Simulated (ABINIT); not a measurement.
Run report: Ti, geometry relaxation (part 1 of 3)

- system: Ti (P6₃/mmc, 2 atoms in the cell)
- method: Kohn-Sham DFT of a periodic cell, LDA, JTH PAW LDA v2.0, no spin polarisation (ABINIT 10.8.3)

The structure derives from an entry of the Crystallography Open Database.

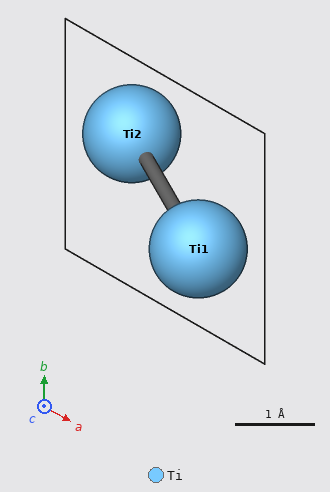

**Figure 1.** The input geometry (ball-and-stick view of the cell of the calculation, along the c axis; atoms are numbered from 1 in the order of the input).

Input
```
# Pseudopotentials
pp_dirpath "./"
pseudos "Ti.LDA_PW-JTH.xml"

# Structure
acell 3*1.0
rprim
     5.5746920676     0.0000000000     0.0000000000
    -2.7873460338     4.8278249489     0.0000000000
     0.0000000000     0.0000000000     8.8439182632
ntypat 1
znucl 22
natom 2
typat 1 1
xred
     0.6666666667     0.3333333333     0.7500000000
     0.3333333333     0.6666666667     0.2500000000
chkprim 0
chksymtnons 0
tolsym 1.0e-6

# Plane-wave basis
ecut 15.0
pawecutdg 30.0

# k points
kptopt 1
ngkpt 10 10 6
nshiftk 1
shiftk 0.0 0.0 0.0

# Exchange and correlation
ixc 7

# Bands and occupations
nband 16
occopt 3
tsmear 0.00183747

# SCF cycle
nstep 100
tolvrs 1.0e-9

# Output
iomode 3
prtwf 0
prtden 0
prteig 0
prtebands 0
enunit 2

# Relaxation
ionmov 2
ntime 60
tolmxf 5.0e-5
optcell 2
dilatmx 1.08
ecutsm 0.5
```

Run as:
```bash
abinit run.abi > log 2>&1
```

The program's output
```
.Version 10.8.3 of ABINIT
 Symmetries : space group P6_3/m m c (#194); Bravais hP (primitive hexag.)
================================================================================
 Values of the parameters that define the memory need of the present run
     intxc =       0    ionmov =       2      iscf =      17    lmnmax =      18
     lnmax =       6     mgfft =      36  mpssoang =       3    mqgrid =    3001
     natom =       2  nloc_mem =       2    nspden =       1   nspinor =       1
    nsppol =       1      nsym =      24    n1xccc =       1    ntypat =       1
    occopt =       3   xclevel =       1
       mpw =         846          nfft =       20736          nkpt =          56
 PAW method is used; the additional fine FFT grid is defined by:
   mgfftf=        48    nfftf =     43200
================================================================================
================================================================================

--------------------------------------------------------------------------------
------------- Echo of variables that govern the present computation ------------
--------------------------------------------------------------------------------
 -outvars: echo values of preprocessed input variables --------
            acell      1.0000000000E+00  1.0000000000E+00  1.0000000000E+00 Bohr
              amu      4.78800000E+01
          chkprim           0
      chksymtnons           0
          dilatmx      1.08000000E+00
             ecut      1.50000000E+01 Hartree
           ecutsm      5.00000000E-01 Hartree
           enunit           2
           ionmov           2
                       outvar_i_n : Printing only first  50 k-points.
              ixc           7
                       outvar_i_n : Printing only first  50 k-points.
         kptrlatt       10    0    0      0   10    0      0    0    6
          kptrlen      5.30635096E+01
            natom           2
            nband          16
            ngfft          24      24      36
          ngfftdg          30      30      48
             nkpt          56
            nstep         100
             nsym          24
            ntime          60
           ntypat           1
                       prtocc : prtvol=0, do not print more k-points.
           occopt           3
          optcell           2
        pawecutdg      3.00000000E+01 Hartree
           prtden           0
        prtebands           0
           prteig           0
            prtwf           0
            rprim      5.5746920676E+00  0.0000000000E+00  0.0000000000E+00
                      -2.7873460338E+00  4.8278249489E+00  0.0000000000E+00
                       0.0000000000E+00  0.0000000000E+00  8.8439182632E+00
          spgroup         194
           tolsym      1.00000000E-06
           tolvrs      1.00000000E-09
           tsmear      1.83747000E-03 Hartree
            typat      1  1
           useylm           1
                       outvars : Printing only first  50 k-points.
           xangst      1.4749999990E+00  8.5159164648E-01  3.5099999976E+00
                      -2.9598923428E-17  1.7031832930E+00  1.1699999992E+00
            xcart      2.7873460338E+00  1.6092749830E+00  6.6329386974E+00
                      -5.5933858900E-17  3.2185499659E+00  2.2109795658E+00
             xred      6.6666666667E-01  3.3333333333E-01  7.5000000000E-01
                       3.3333333333E-01  6.6666666667E-01  2.5000000000E-01
            znucl       22.00000

================================================================================

 chkinp: Checking input parameters for consistency.

================================================================================
== DATASET  1 ==================================================================

--- !DatasetInfo
iteration_state: {dtset: 1, }
dimensions: {natom: 2, nkpt: 56, mband: 16, nsppol: 1, nspinor: 1, nspden: 1, mpw: 846, }
cutoff_energies: {ecut:  15.0, pawecutdg:  30.0, }
electrons: {nelect:   2.40000000E+01, charge:   0.00000000E+00, occopt:   3.00000000E+00, tsmear:   1.83747000E-03, }
meta: {optdriver: 0, ionmov: 2, optcell: 2, iscf: 17, paral_kgb: 0, }
...

 Exchange-correlation functional for the present dataset will be:
  LDA: Perdew-Wang 92 LSD fit to Ceperley-Alder data - ixc=7
  J.P.Perdew and Y.Wang, PRB 45, 13244 (1992)

 Real(R)+Recip(G) space primitive vectors, cartesian coordinates (Bohr,Bohr^-1):
 R(1)=  5.5746921  0.0000000  0.0000000  G(1)=  0.1793821  0.1035663  0.0000000
 R(2)= -2.7873460  4.8278249  0.0000000  G(2)=  0.0000000  0.2071326  0.0000000
 R(3)=  0.0000000  0.0000000  8.8439183  G(3)=  0.0000000  0.0000000  0.1130721
 Unit cell volume ucvol=  2.3802201E+02 bohr^3
 Angles (23,13,12)=  9.00000000E+01  9.00000000E+01  1.20000000E+02 degrees

 Coarse grid specifications (used for wave-functions):

 getcut: wavevector=  0.0000  0.0000  0.0000  ngfft=  24  24  36
         ecut(hartree)=     17.496   => boxcut(ratio)=   2.16184

 Fine grid specifications (used for densities):

 getcut: wavevector=  0.0000  0.0000  0.0000  ngfft=  30  30  48
         ecut(hartree)=     34.992   => boxcut(ratio)=   2.02242

--- Pseudopotential description ------------------------------------------------
- pspini: atom type   1  psp file is ./Ti.LDA_PW-JTH.xml
 Pseudopotential format is: paw10
 basis_size (lnmax)=  6 (lmn_size= 18), orbitals=   0   0   1   1   2   2
 Spheres core radius: rc_sph= 2.30802695
 Shapefunction is BESSEL type: shapef(r,l)=aa(1,l)*jl(q(1,l)*r)+aa(2,l)*jl(q(2,l)*r)
 Radius for shape functions =  2.01037111
 Compensation charge density is not taken into account in XC energy/potential

   1.19384070E+03                                ecore*ucvol(ha*bohr**3)
--------------------------------------------------------------------------------

================================================================================

=== [ionmov= 2] Broyden-Fletcher-Goldfarb-Shanno method (forces)
================================================================================

--- Iteration: ( 1/60) Internal Cycle: (1/1)
--------------------------------------------------------------------------------

---SELF-CONSISTENT-FIELD CONVERGENCE--------------------------------------------

--- !BeginCycle
iteration_state: {dtset: 1, itime: 1, icycle: 1, }
solver: {iscf: 17, nstep: 100, nline: 4, wfoptalg: 10, }
tolerances: {tolvrs: 1.00E-09, }
...

     iter   Etot(hartree)      deltaE(h)  residm     nres2
 ETOT  1  -115.51242036257    -1.155E+02 9.385E+00 5.847E+00
 ETOT  2  -117.46478476514    -1.952E+00 1.209E-01 3.704E+00
 ETOT  3  -117.45051189191     1.427E-02 6.714E-02 1.083E-01
 ETOT  4  -117.45129787556    -7.860E-04 4.611E-02 1.762E-02
 ETOT  5  -117.45136816041    -7.028E-05 1.259E-02 2.020E-03
 ETOT  6  -117.45136446690     3.694E-06 4.446E-03 6.215E-04
 ETOT  7  -117.45136225407     2.213E-06 6.182E-03 1.135E-05
 ETOT  8  -117.45136232835    -7.428E-08 3.461E-02 1.682E-06
 ETOT  9  -117.45136233641    -8.059E-09 1.925E-03 4.590E-09
 ETOT 10  -117.45136233854    -2.133E-09 1.981E-03 8.256E-09
 ETOT 11  -117.45136233882    -2.819E-10 5.415E-04 2.868E-10

 At SCF step   11       nres2   =  2.87E-10 < tolvrs=  1.00E-09 =>converged.

 Cartesian components of stress tensor (hartree/bohr^3)
  sigma(1 1)=  3.15055004E-04  sigma(3 2)=  0.00000000E+00
  sigma(2 2)=  3.15055003E-04  sigma(3 1)=  0.00000000E+00
  sigma(3 3)=  3.39344951E-04  sigma(2 1)=  0.00000000E+00

--- !ResultsGS
iteration_state: {dtset: 1, itime: 1, icycle: 1, }
comment   : Summary of ground state results
lattice_vectors:
- [  5.5746921,   0.0000000,   0.0000000, ]
- [ -2.7873460,   4.8278249,   0.0000000, ]
- [  0.0000000,   0.0000000,   8.8439183, ]
lattice_lengths: [   5.57469,    5.57469,    8.84392, ]
lattice_angles: [ 90.000,  90.000, 120.000, ] # degrees, (23, 13, 12)
lattice_volume:   2.3802201E+02
convergence: {deltae: -2.819E-10, res2:  2.868E-10, residm:  5.415E-04, diffor: null, }
etotal    :  -1.17451362E+02
entropy   :   0.00000000E+00
fermie    :   2.71373232E-01
cartesian_stress_tensor: # hartree/bohr^3
- [  3.15055004E-04,   0.00000000E+00,   0.00000000E+00, ]
- [  0.00000000E+00,   3.15055003E-04,   0.00000000E+00, ]
- [  0.00000000E+00,   0.00000000E+00,   3.39344951E-04, ]
pressure_GPa:  -9.5074E+00
xred      :
- [  6.6667E-01,   3.3333E-01,   7.5000E-01, Ti]
- [  3.3333E-01,   6.6667E-01,   2.5000E-01, Ti]
cartesian_forces: # hartree/bohr
- [  8.45271646E-29,  -3.48584152E-29,  -0.00000000E+00, ]
- [ -8.45271646E-29,   3.48584152E-29,  -0.00000000E+00, ]
force_length_stats: {min:   9.14327658E-29, max:   9.14327658E-29, mean:   9.14327658E-29, }
...

 Integrated electronic density in atomic spheres:
 ------------------------------------------------
 Atom  Sphere_radius  Integrated_density
    1        2.30803         10.15967812
    2        2.30803         10.15967812

---OUTPUT-----------------------------------------------------------------------

 Cartesian coordinates (xcart) [bohr]
  2.78734603380000E+00  1.60927498296667E+00  6.63293869740000E+00
 -5.59338589001257E-17  3.21854996593333E+00  2.21097956580000E+00
 Reduced coordinates (xred)
  6.66666666666666E-01  3.33333333333333E-01  7.50000000000000E-01
  3.33333333333333E-01  6.66666666666666E-01  2.50000000000000E-01
 Cartesian forces (fcart) [Ha/bohr]; max,rms= 8.45272E-29 5.27887E-29 (free atoms)
  8.45271646107052E-29 -3.48584151721353E-29 -0.00000000000000E+00
 -8.45271646107052E-29  3.48584151721353E-29 -0.00000000000000E+00
 Gradient of E wrt nuclear positions in reduced coordinates (gred)
 -4.71212914052018E-28  4.03896783473158E-28 -0.00000000000000E+00
  4.71212914052018E-28 -4.03896783473158E-28 -0.00000000000000E+00
 Scale of Primitive Cell (acell) [bohr]
  1.00000000000000E+00  1.00000000000000E+00  1.00000000000000E+00
 Real space primitive translations (rprimd) [bohr]
  5.57469206760000E+00  0.00000000000000E+00  0.00000000000000E+00
 -2.78734603380000E+00  4.82782494890000E+00  0.00000000000000E+00
  0.00000000000000E+00  0.00000000000000E+00  8.84391826320000E+00
 Unitary Cell Volume (ucvol) [Bohr^3]=  2.38022009741309E+02
 Angles (23,13,12)= [degrees]
  9.00000000000000E+01  9.00000000000000E+01  1.19999999999574E+02
 Lengths [Bohr]
  5.57469206760000E+00  5.57469206767171E+00  8.84391826320000E+00
 Stress tensor in cartesian coordinates (strten) [Ha/bohr^3]
  3.15055003607342E-04  0.00000000000000E+00  0.00000000000000E+00
  0.00000000000000E+00  3.15055002873706E-04  0.00000000000000E+00
  0.00000000000000E+00  0.00000000000000E+00  3.39344951082329E-04
 Total energy (etotal) [Ha]= -1.17451362338824E+02

--- Iteration: ( 2/60) Internal Cycle: (1/1)
--------------------------------------------------------------------------------

---SELF-CONSISTENT-FIELD CONVERGENCE--------------------------------------------

--- !BeginCycle
iteration_state: {dtset: 1, itime: 2, icycle: 1, }
solver: {iscf: 17, nstep: 100, nline: 4, wfoptalg: 10, }
tolerances: {tolvrs: 1.00E-09, }
...

     iter   Etot(hartree)      deltaE(h)  residm     nres2
 ETOT  1  -117.46796591437    -1.175E+02 7.309E+01 3.585E+00
 ETOT  2  -117.45654662283     1.142E-02 1.293E-01 8.721E-01
 ETOT  3  -117.45321623128     3.330E-03 1.311E-01 1.614E-02
 ETOT  4  -117.45326390436    -4.767E-05 9.069E-03 5.039E-04
 ETOT  5  -117.45326416957    -2.652E-07 2.561E-03 1.248E-05
 ETOT  6  -117.45326418779    -1.822E-08 6.642E-04 4.399E-07
 ETOT  7  -117.45326418824    -4.498E-10 4.475E-04 1.595E-08
 ETOT  8  -117.45326418835    -1.124E-10 4.075E-05 7.042E-10

 At SCF step    8       nres2   =  7.04E-10 < tolvrs=  1.00E-09 =>converged.

 Cartesian components of stress tensor (hartree/bohr^3)
  sigma(1 1)=  2.20521350E-04  sigma(3 2)=  0.00000000E+00
  sigma(2 2)=  2.20521349E-04  sigma(3 1)=  0.00000000E+00
  sigma(3 3)=  2.43663114E-04  sigma(2 1)=  0.00000000E+00

--- !ResultsGS
iteration_state: {dtset: 1, itime: 2, icycle: 1, }
comment   : Summary of ground state results
lattice_vectors:
- [  5.5220020,   0.0000000,   0.0000000, ]
- [ -2.7610010,   4.7821940,   0.0000000, ]
- [  0.0000000,   0.0000000,   8.7538841, ]
lattice_lengths: [   5.52200,    5.52200,    8.75388, ]
lattice_angles: [ 90.000,  90.000, 120.000, ] # degrees, (23, 13, 12)
lattice_volume:   2.3116631E+02
convergence: {deltae: -1.124E-10, res2:  7.042E-10, residm:  4.075E-05, diffor: null, }
etotal    :  -1.17453264E+02
entropy   :   0.00000000E+00
fermie    :   2.82370494E-01
cartesian_stress_tensor: # hartree/bohr^3
- [  2.20521350E-04,   0.00000000E+00,   0.00000000E+00, ]
- [  0.00000000E+00,   2.20521349E-04,   0.00000000E+00, ]
- [  0.00000000E+00,   0.00000000E+00,   2.43663114E-04, ]
pressure_GPa:  -6.7149E+00
xred      :
- [  6.6667E-01,   3.3333E-01,   7.5000E-01, Ti]
- [  3.3333E-01,   6.6667E-01,   2.5000E-01, Ti]
cartesian_forces: # hartree/bohr
- [  3.65715896E-29,  -7.03820569E-30,  -0.00000000E+00, ]
- [ -3.65715896E-29,   7.03820569E-30,  -0.00000000E+00, ]
force_length_stats: {min:   3.72426839E-29, max:   3.72426839E-29, mean:   3.72426839E-29, }
...

 Integrated electronic density in atomic spheres:
 ------------------------------------------------
 Atom  Sphere_radius  Integrated_density
    1        2.30803         10.20355918
    2        2.30803         10.20355918

---OUTPUT-----------------------------------------------------------------------
```
